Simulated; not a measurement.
The cell of Zn$_{3}$Se$_{2}$O in space group Imm2. The cell is taken from coordinates from a relaxation with DFT PBE, scalar-relativistic, plane waves, PAW.

```
CELL_PARAMETERS angstrom
3.80540 0.00000 0.00000
0.00000 11.49681 0.00000
0.00000 0.00000 5.24202
ATOMIC_POSITIONS crystal
Zn 0.50000 0.85736 0.53454
Zn 0.00000 0.00000 0.93991
Zn 0.50000 0.14264 0.53454
O 0.50000 0.00000 0.75123
Se 0.00000 0.16293 0.24489
Se 0.00000 0.83707 0.24489
Zn 0.00000 0.35736 0.03454
Zn 0.50000 0.50000 0.43991
Zn 0.00000 0.64264 0.03454
O 0.00000 0.50000 0.25123
Se 0.50000 0.66293 0.74489
Se 0.50000 0.33707 0.74489
```

Bond valence s = exp((R0 − d)/b), R0 fitted to published crystal structures with b = 0.37 Å; R0 in Å: Zn2+–O 1.689; Zn2+–Se 2.221.

### Calculate the bond-valence sums (anions within 5 Å).

```json
{"site": "Zn1", "x, y, z": "0.500, 0.857, 0.535", "formal valence": "+2", "bond-valence sum": "2.03", "difference": "0.03"}
{"site": "Zn2", "x, y, z": "0.000, 0.000, 0.940", "formal valence": "+2", "bond-valence sum": "1.66", "difference": "-0.34"}
{"site": "O1", "x, y, z": "0.500, 0.000, 0.751", "formal valence": "−2", "bond-valence sum": "1.47", "difference": "-0.53"}
{"site": "Se1", "x, y, z": "0.000, 0.163, 0.245", "formal valence": "−2", "bond-valence sum": "2.13", "difference": "0.13"}
```

The global instability index (root mean square of the differences over all atoms) is 0.27 v.u.: above 0.2, which by the usual rule of thumb marks a strained structure, or a parameter that doesn't suit the bond. Cells relaxed with PBE tend to have slightly long bonds, which would lower such sums; a cell held at other lengths needn't follow.

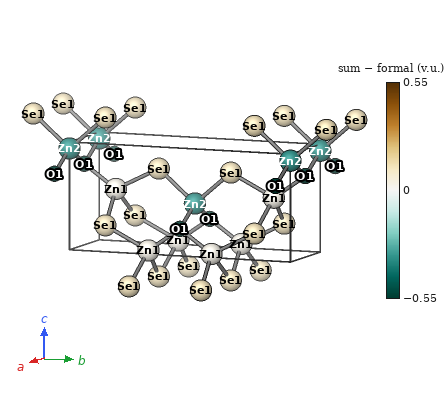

Atoms coloured by sum less the size of the formal valence, view slightly off an axis.

Cost: the PBE cell relaxation behind this (6 atoms in its input) needed 3 min on one thread (processor not recorded). The program was a development build.
